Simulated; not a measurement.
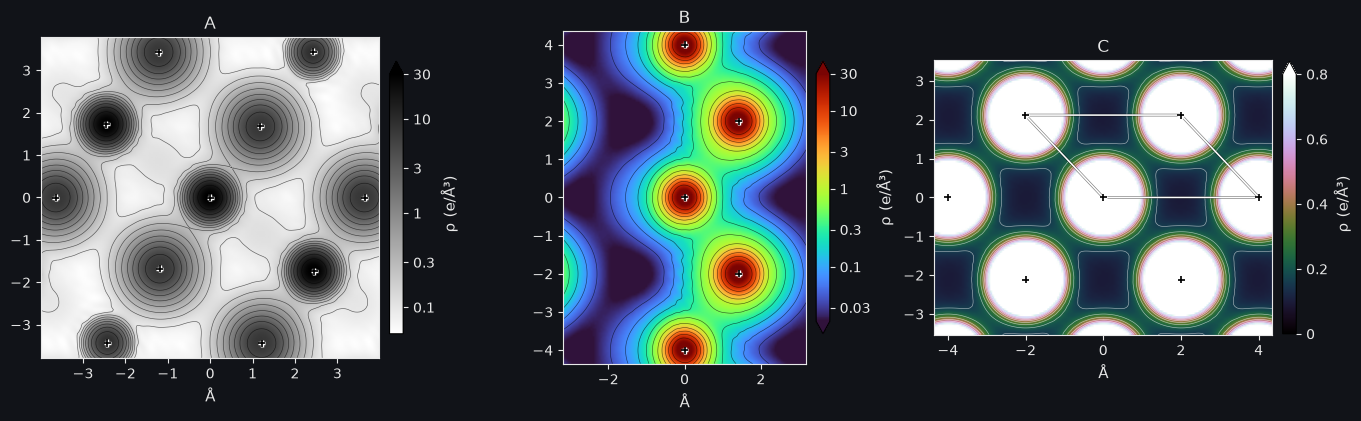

The valence electron density of 3 systems, each on a plane through atoms (crosses mark nuclei in the plane).

Theory: DFT r2SCAN, scalar-relativistic, plane waves, PAW.

System 1: LiMg15O16 (cell charge −1, with a compensating background) (cell with a defect), the (010) plane of the calculation cell. 

```xyz
32
Lattice="-4.2044 4.2044 -4.2044 -4.2044 -4.2044 4.2044 4.2044 4.2044 4.2044" Properties=species:S:1:pos:R:3 pbc="T T T"
Li    0.0029    2.1059    2.1022
Mg    0.0040    0.0228    4.1806
Mg    2.0840    2.1030    4.1807
Mg   -4.2004    2.1031    2.1004
Mg   -2.0766    4.1835    2.1004
Mg    0.0040    6.3072    2.1006
Mg    0.0041    4.1832    0.0201
Mg   -2.0766    2.1030    4.1808
Mg    0.0041    4.1834    4.1812
Mg   -2.0764    2.1032    0.0200
Mg    2.0848    4.1833    2.1005
Mg    0.0037    2.1030    6.3049
Mg   -2.0760    0.0227    2.1006
Mg    0.0040    0.0230    0.0206
Mg   -2.1206   -2.1013    4.2247
Mg   -2.1205    4.2273   -2.1038
O    -6.2539    2.1031    2.1005
O    -2.0984    4.2053   -0.0021
O    -4.2004    2.1027    4.2026
O    -2.1467    2.1031    2.1004
O     0.0038    4.2533    2.1005
O    -2.0983    2.1029    6.3050
O    -2.0982    0.0006    4.2029
O     0.0037    2.1030    4.2510
O     2.1061    4.2052    4.2024
O    -4.2008   -2.1013    4.1535
O    -4.2005    4.2051    2.1003
O    -2.0982    6.3071    2.1002
O    -4.2004    4.1560   -2.1038
O    -2.0983    4.2054    4.2029
O    -4.2004    2.1030   -0.0017
O    -4.2002    0.0009    2.1005
```

System 2: ZnSe, the (011) plane of the conventional cell. Space group F-43m; a cell that goes back to a database of computed crystals (as listed there, or changed since), not necessarily the ambient phase.

```
Zn Se
1.0
     5.66489    0.00000    0.00000
     0.00000    0.00000   -5.66489
     0.00000    5.66489    0.00000
Zn Se
4 4
Direct
  0.50000 0.50000 0.00000
  0.00000 0.50000 0.50000
  0.00000 0.00000 0.00000
  0.50000 0.00000 0.50000
  0.25000 0.75000 0.25000
  0.75000 0.75000 0.75000
  0.75000 0.25000 0.25000
  0.25000 0.25000 0.75000
```

System 3: Ag, the (010) plane of the calculation cell. Space group I4/mmm; a structure from a database of computed crystals, not necessarily the ambient phase; changed on purpose from its base cell (band edges of the strained film's bulk).

Which map belongs to which system?

Answer. Panel A is system 1, LiMg15O16: the plane holds Li, Mg and O. Mg–O (2.05 Å): ρ at the midpoint is about 0.38 e/Å³. Panel B is system 2, ZnSe: the plane holds Zn and Se. Zn–Se (2.45 Å): ρ at the midpoint is about 0.47 e/Å³. Panel C is system 3, Ag: the plane holds Ag. Ag–Ag (2.92 Å): ρ is about 0.2 e/Å³ halfway.

Wall-clock times: r2SCAN cell relaxation (2 atoms), 4 s; r2SCAN single point (2 atoms), 8.1 s; r2SCAN relaxation (32 atoms), 27 s. They ran on 8 threads of Intel Xeon at 2.7 GHz. Launch command: `dft run input.yaml --threads 8 --pin off --max-ram 20480MiB --backend cpu --events-out ev --progress --plain --runs-dir out`. Each time covers all that its run computed. The hosts were shared, and the program was a development build.
